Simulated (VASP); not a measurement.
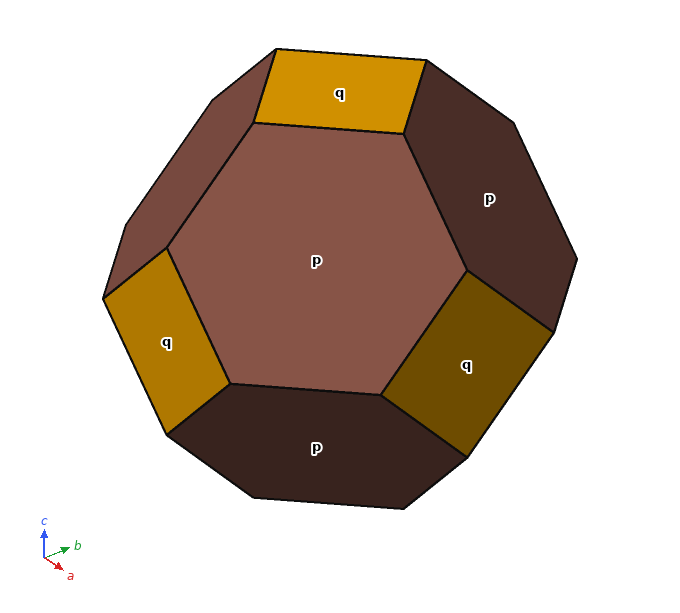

Crystal habit computed by the BFDH rule (growth rate of a face proportional to 1/d, systematic absences taken into account). This is a geometric estimate, not an energy calculation. Faces of one form share a colour. Cell of ScS: space group Fm-3m (No. 225), a = 5.191 Å, b = 5.191 Å, c = 5.191 Å, α = 90.00°, β = 90.00°, γ = 90.00°. Origin: coordinates from a relaxation with VASP Kohn-Sham DFT of a periodic cell, HSE06, VASP PAW PBE potentials, recommended (VASP). Forms under 0.4 % of the area are left out.

**Which form is which colour?**

brown (p): {111} (d = 3.00 Å, 78 % of the area); yellow (q): {200} (d = 2.60 Å, 22 % of the area).

Time and hardware: the HSE06 cell relaxation behind this (2 atoms in its input) took 15 min of wall time on one MPI rank of Intel Xeon Platinum 8559C (Emerald Rapids). The host was shared, so the time is rough.
